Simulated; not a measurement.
AlN

```xyz
8
Lattice="4.0417 0.0000 0.0000 0.0000 4.0417 0.0000 0.0000 0.0000 4.0417" Properties=species:S:1:pos:R:3 pbc="T T T"
Al    2.0209    0.0000    0.0000
Al    0.0000    2.0209    0.0000
Al    0.0000    0.0000    2.0209
Al    2.0209    2.0209    2.0209
N     0.0000    0.0000    0.0000
N     2.0209    2.0209    0.0000
N     2.0209    0.0000    2.0209
N     0.0000    2.0209    2.0209
```

Space group Fm-3m; a cell that goes back to a database of computed crystals (as listed there, or changed since), not necessarily the ambient phase.

The calculation used an electronic-structure code, Kohn-Sham DFT of a periodic cell, r2SCAN, built-in PAW.

The density is the valence pseudo-density of a PAW calculation; it isn't the true density close to the nuclei.

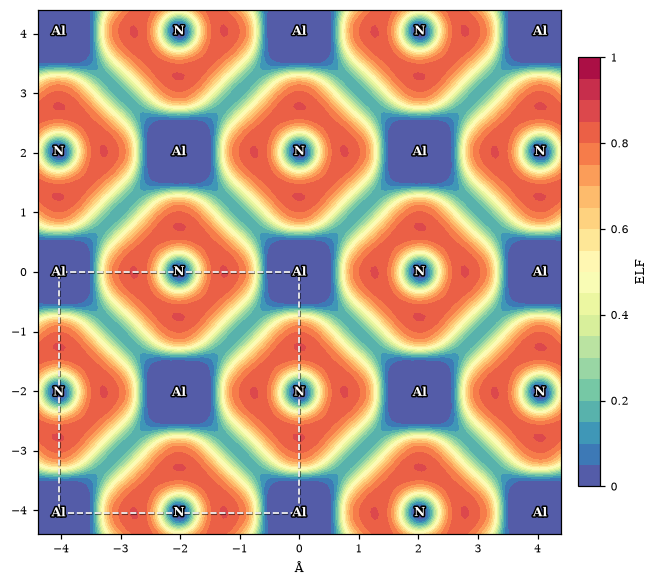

Figure 1. ELF on the (001) plane of the conventional cell.

Q: Read the bonding off the picture.

A:
- The plane passes through Al and N nuclei.
- Al–N (2.02 Å): the ELF peaks at about 0.85 in the valence shell of N, 0.8 Å from its nucleus, and is about 0.80 at the midpoint.

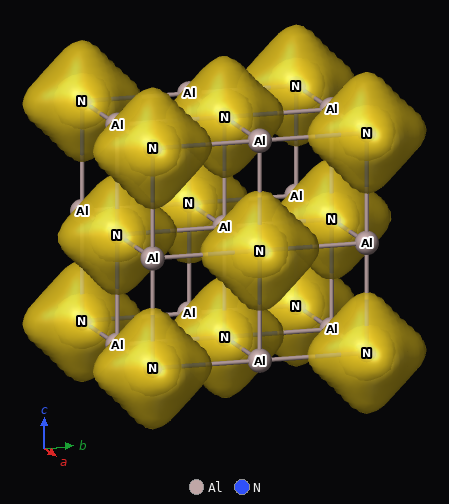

Figure 2. Isosurface of the ELF at 0.75 (yellow), seen slightly off an axis. Core shells and regions of very low density are left out. Sticks mark near contacts.

Q: Where are the electrons localised?

A: The surface consists of four regions on N in which the atom's valence shell and bonds are merged, counted in one cell of 8 atoms. Any copies at cell faces, edges or corners count once.

Q: Does the calculation make it a metal, or give it a gap?

A: It is gapped, with a Kohn–Sham gap of 5.6 eV on the k-point mesh (the band edges may lie off the mesh, which would make the gap smaller).

Cost: the r2SCAN single point behind this (2 atoms in its input) needed 1 s of wall time on 2 threads of AMD EPYC 7R43 (Zen 3), with a peak memory of 0.39 GiB. Command: `dft run input.yaml --threads 2 --pin off --max-ram 5632MiB --backend cpu --events-out ev --progress --plain --runs-dir out`. The host was shared with other jobs. The program was a development build.
